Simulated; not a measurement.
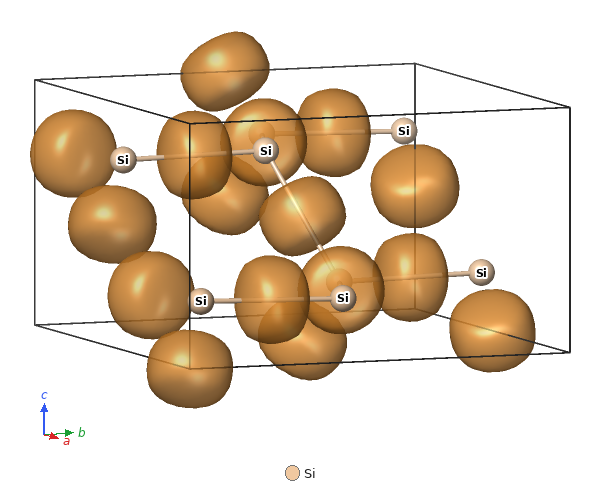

Si. Isosurface of the electron localisation function at 0.8 (orange), seen slightly off an axis. Core shells and regions of very low density are left out. Sticks mark near contacts.

Space group Pnna; a cell that goes back to a database of computed crystals (as listed there, or changed since), not necessarily the ambient phase; not relaxed (largest force 0.6 eV/Å).

These are results of DFT PBE, scalar-relativistic, plane waves, PAW, not measurements.

Core electrons are frozen (PAW), and the valence fields are smoothed inside the atomic spheres.

```yaml
crystal:
  lattice:
    - [0.00000, 6.67061, 0.00000]
    - [0.00000, 0.00000, -6.36502]
    - [-3.85128, 0.00000, 0.00000]
  atoms:
    - { symbol: Si, position: [0.58333, 0.93707, 0.25649] }
    - { symbol: Si, position: [0.08333, 0.93707, 0.74351] }
    - { symbol: Si, position: [0.41667, 0.43707, 0.75649] }
    - { symbol: Si, position: [0.91667, 0.43707, 0.24351] }
    - { symbol: Si, position: [0.58333, 0.56293, 0.24351] }
    - { symbol: Si, position: [0.08333, 0.56293, 0.75649] }
    - { symbol: Si, position: [0.41667, 0.06293, 0.74351] }
    - { symbol: Si, position: [0.91667, 0.06293, 0.25649] }
```

Question: Describe the localisation domains.

Answer: The ELF exceeds this value in 16 regions between bonded Si–Si atoms (shared pairs), counted in one cell of 8 atoms. Any copies at cell faces, edges or corners count once. Along the contacts the grid gives the following. Si–Si (2.32 Å): the ELF peaks at about 0.95 between the atoms, as expected for a shared electron pair. Si–Si (2.36 Å): the ELF peaks at about 0.95 between the atoms (a covalent bond).

Timing: the PBE single point behind this (8 atoms in its input) took 14 s on 2 threads of Intel Xeon at 2.7 GHz, with a peak memory of 0.6 GiB. Launch command: `dft run input.yaml --threads 2 --pin off --max-ram 5120MiB --backend cpu --events-out ev --progress --plain --runs-dir out`. The host was shared, and the program was a development build.
